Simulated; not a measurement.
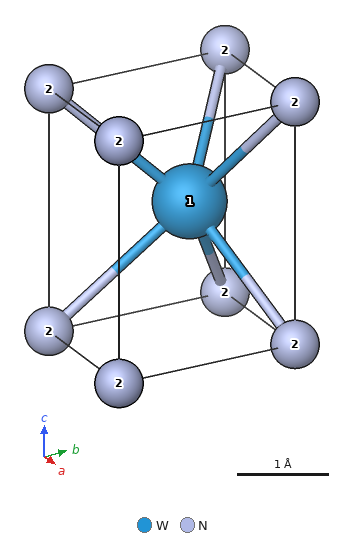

The structure (ball-and-stick view of the cell of the calculation, seen slightly off an axis; atoms are numbered from 1 in the order of the input). Near neighbours in the crystal (not all of them lie inside the picture): W has 6 N at 2.11 Å and 8 W at 2.73 to 2.79 Å; N has 6 W at 2.11 Å.

Run report: WN, single-point calculation

The run: single-point calculation of WN (P-6m2, 2 atoms in the cell). Method and program: DFT PBEsol, scalar-relativistic, plane waves, PAW, no spin polarisation.

The structure derives from an entry of the Crystallography Open Database. It belongs to a series of runs on one base structure; here: functional PBEsol, a random strain, with a shift of the atoms where the space group lets them move. Figures and captions count atoms from 1; the log counts them from 0 in places.

**Input file**
```yaml
crystal:
  lattice:
    - [2.7862186735, 0.0, 0.0]
    - [-1.3931093368, 2.4129361518, 0.0]
    - [0.0, 0.0, 2.7283747]
  atoms:
    - { symbol: W, position: [0.3333333333, 0.6666666667, 0.5] }
    - { symbol: "N", position: [0.0, 0.0, 0.0] }
basis:
  ecutwfc: 420
kpoints:
  mp_grid: { grid: [18, 18, 14] }
hamiltonian:
  xc: pbesol
scf:
  occupations: { method: gaussian, width: 0.1 }
output:
  forces: true
  stress: true
  eigenvalues: true
  write_density: true
  write_potential: true
  elf: true
  volumetric_format: npy
```

Launch command:
```bash
dft run input.yaml --threads 1 --pin off --max-ram 1331MiB --backend cpu --events-out ev --progress --plain --runs-dir out
```

**Output**
```
Engine: dft, x86_64-unknown-linux-gnu
Pseudopotentials: kind: paw
Pseudopotential: W, paw, valence charge 14, recommended cutoff 420 eV (normal), W.paw
Pseudopotential: N, paw, valence charge 5, recommended cutoff 420 eV (normal), N.paw
Functional definition: PBEsol
  exchange = pbesol_x
  correlation = pbesol_c
Crystal: 2 atoms, lattice volume = 18.343 Å³
Basis set: ecut = 420 eV, 381 PW (Γ), exchange–correlation on 40×40×40 points (8 copies of the dense FFT grid, shifted against one another)
Bands: 14, of which v1, the nominal top of the filled ones, is band 10 counted from 1 (9 counted from 0)
Symmetry: 12 space group operations
Space group: P-6m2 (ITA 187), of the structure as read, at distance tolerance 2.6e-5 Å
k-points: 296 of 4536 (time reversal used)
Non-local potential: W, projectors of the file, l = 0: 3, l = 1: 2, l = 2: 2, l = 3: 1
Non-local potential: N, projectors of the file, l = 0: 2, l = 1: 2, l = 2: 1
PAW form: soft (Blöchl's): semilocal exchange-correlation on the pseudo side does not see the compensation charge
PAW frozen core: W, regenerated for the run's functional, and the local potential with it (the file was generated under x = pbe(κ = 0.804, μ = 0.2195149727645171), c = pbe(β = 0.06672455060314922))
PAW frozen core: N, regenerated for the run's functional, and the local potential with it (the file was generated under x = pbe(κ = 0.804, μ = 0.2195149727645171), c = pbe(β = 0.06672455060314922))
PAW one-centre angular grid: W, 590 points (default); XC on 64 Gauss nodes
PAW one-centre angular grid: N, 110 points (default); XC on 64 Gauss nodes
Initial density: superposition of atomic densities (neutral atoms: chi_scale 0, normalization atom), corrected by the library's trained network
Initial wavefunctions: pseudopotential atomic-orbital guess
Functional: x = pbesol(κ = 0.804, μ = 0.12345679012345678), c = pbesol(β = 0.046)
SCF iter   1: F=—  HF=-10635.377297 eV  |F-HF|=—  |Δ(HF+E_count)|=         —  Δρ=3.33e-2  dr2=1.97e-1  ethr=1.77e-3  ⟨swp⟩=5.1  Hψ=20913  notcnv=0
preconditioner: auto → none  [metal: Δε(μ)=0.026 eV  Ē_g=12.577 eV  σ=0.100 eV  W_gap=0.14  n_scr=8 (ndim 8)  ℏωp=28.8 eV  f_vac=0.000  D(μ)=0.72/eV (n_scr^D=8)  sad-step TF]
SCF iter   2: F=—  HF=-10635.350672 eV  |F-HF|=—  |Δ(HF+E_count)|=   2.66e-2  Δρ=2.15e-2  dr2=9.02e-2  ethr=1.04e-3  ⟨swp⟩=1.6  Hψ=6700  notcnv=0  defer=4
SCF iter   3: F=—  HF=-10635.327917 eV  |F-HF|=—  |Δ(HF+E_count)|=   2.28e-2  Δρ=1.88e-3  dr2=3.80e-4  ethr=4.75e-4  ⟨swp⟩=2.4  Hψ=6449  notcnv=0  defer=4
SCF iter   4: F=—  HF=-10635.327767 eV  |F-HF|=—  |Δ(HF+E_count)|=   1.50e-4  Δρ=3.69e-4  dr2=2.36e-5  ethr=2.00e-6  ⟨swp⟩=2.4  Hψ=6636  notcnv=0  defer=8
SCF iter   5: F=—  HF=-10635.327764 eV  |F-HF|=—  |Δ(HF+E_count)|=   2.71e-6  Δρ=3.27e-5  dr2=5.26e-8  ethr=1.24e-7  ⟨swp⟩=2.3  Hψ=6480  notcnv=0  defer=13
SCF iter   6: F=-10635.327764 eV  HF=-10635.327764 eV  |F-HF|=1.51e-9  |Δ(HF+E_count)|=   2.87e-8  Δρ=6.26e-6  dr2=3.76e-9  ethr=2.77e-10  ⟨swp⟩=9.1  Hψ=28866  notcnv=0
SCF 1 converged in 6 iterations: F = -10635.327764 eV  dr2 = 3.76e-9
  greatest PAW one-centre occupation: 1.000 electrons in one spin orbital (limit 2), on the W atom at site 0 (counted from 0), in its partial waves of l = 0
SCF converged after 6 iterations
Free energy (F): -10635.327764 eV
Harris-Foulkes:  -10635.327764 eV  (|F-HF|=1.51e-9)
Internal energy: -10635.324344 eV  (E = F + TS)
E sigma→0 (E₀):  -10635.326054 eV
Entropy (-TS):   -0.003420 eV (-1.710 meV/atom)
Fermi energy:    25.807276 eV
--- Per-component energies (eV) ---
  E_band       = 2.341568
  E_kinetic    = 594.857828
  E_local      = -615.373534  (includes V_loc(G=0)·N_el)
  E_nonlocal   = 49.229330
  E_hartree    = 220.667493
  E_xc         = -328.807001
  E_vxc        = -319.965097  (∫ρ·V_xc dr)
  E_paw        = -8559.702238  (= ΣΔE_a)
  E_vpaw       = -147.743080  (= ΣTr[D̂ρ^β])
  E_aug_tail   = 0.000056  (compensation charges beyond the density's cutoff)
  E_ewald      = -1996.446170
  E_core_change = 0.249891  (= ΣΔE_core)
  E_smearing   = -0.003420  (= −TS)
  E_closure    = -0.000000  (closes the sum)
  Σ components = -10635.327764   (vs F -10635.327764, Δ=0.00e0)
--- Forces (eV/Å), atoms counted from 1 ---
  atom   1  W      0.00000000     0.00000000     0.00000000
  atom   2  N     -0.00000000     0.00000000     0.00000000
  max |Σ_I F_I| component: 6.29e-16 eV/Å
--- Stress (GPa, compression-positive) ---
       40.214595       0.000000      -0.000000
        0.000000      40.214595      -0.000000
       -0.000000      -0.000000      62.381108
  P = ⅓ Tr σ = 47.6034 GPa (476.034 kbar)
--- Band table (eV; the first three rows and the last of 296) ---
  k-point 0: bands = ["-49.8827", "-14.0817", "-13.6381", "-13.6381", "5.0702", "18.5507", "18.5962", "18.5962", "20.9636", "27.2916", "27.5377", "27.5377", "27.7924", "27.7924"]
  k-point 1: bands = ["-49.8791", "-14.1458", "-13.6328", "-13.6328", "5.2029", "18.3418", "18.6476", "18.6476", "21.1116", "26.5779", "26.5779", "27.4635", "28.5380", "28.5380"]
  k-point 2: bands = ["-49.8690", "-14.3221", "-13.6180", "-13.6180", "5.5829", "17.7113", "18.7924", "18.7924", "21.6360", "25.4879", "25.4879", "27.9226", "28.9704", "28.9704"]
  k-point 295: bands = ["-49.6940", "-14.8980", "-14.4172", "-14.3208", "7.4971", "14.3157", "16.6120", "19.8412", "23.1370", "28.8150", "28.8921", "31.2186", "32.4698", "34.3628"]
```

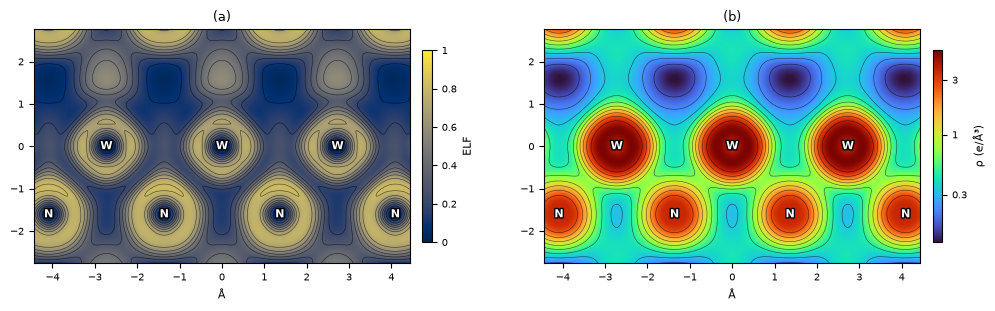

(a) electron localisation function; (b) valence pseudo-density on the (110) plane of the conventional cell. The section cuts through W and N sites. W–N (2.11 Å): ρ at the midpoint is about 0.75 e/Å³; the ELF is about 0.25 at the midpoint; no shared pair; the contact is polar. W–W (2.73 Å): the density is about 0.4 e/Å³ at the midpoint; the ELF is about 0.30 at the midpoint (no shared electron pair). Away from the nuclei the density in this plane falls to 0.12 e/Å³ at its lowest. The ELF has a maximum of about 0.60 in the space between the atoms. The strong features right at W lie inside the PAW spheres (semicore, d or f shells) and say nothing about bonding. The fields are those of the smooth PAW valence density.

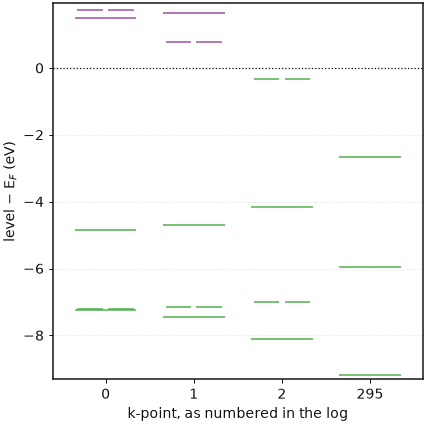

Kohn–Sham levels near the Fermi level (dotted) at the few k-points that the log prints; levels within 0.02 eV of each other stand side by side. The system is metallic on the full mesh.

**Results in brief**

| quantity | value |
| --- | --- |
| outcome | converged |
| space group (tolerance 0.01 Å) | P-6m2 (187) |
| electrons treated | 19 |
| free energy | −10635.3278 eV |
| Fermi energy | 25.807 eV |
| gap on the k-point mesh | none (metallic) |
| pressure | 47.60 GPa |
| largest force (length of the vector) | under 0.001 eV/Å |
| hardware | 1 thread of an x86-64 CPU, shared host |
| wall time | 21 s |
| peak memory | 0.39 GiB |

**Notes**

Spin–orbit coupling is left out, which matters for W. The cell holds an odd number of electrons but the run has no spin polarisation. The cell is under a pressure of 48 GPa at this level, so it is not at its volume of zero pressure.
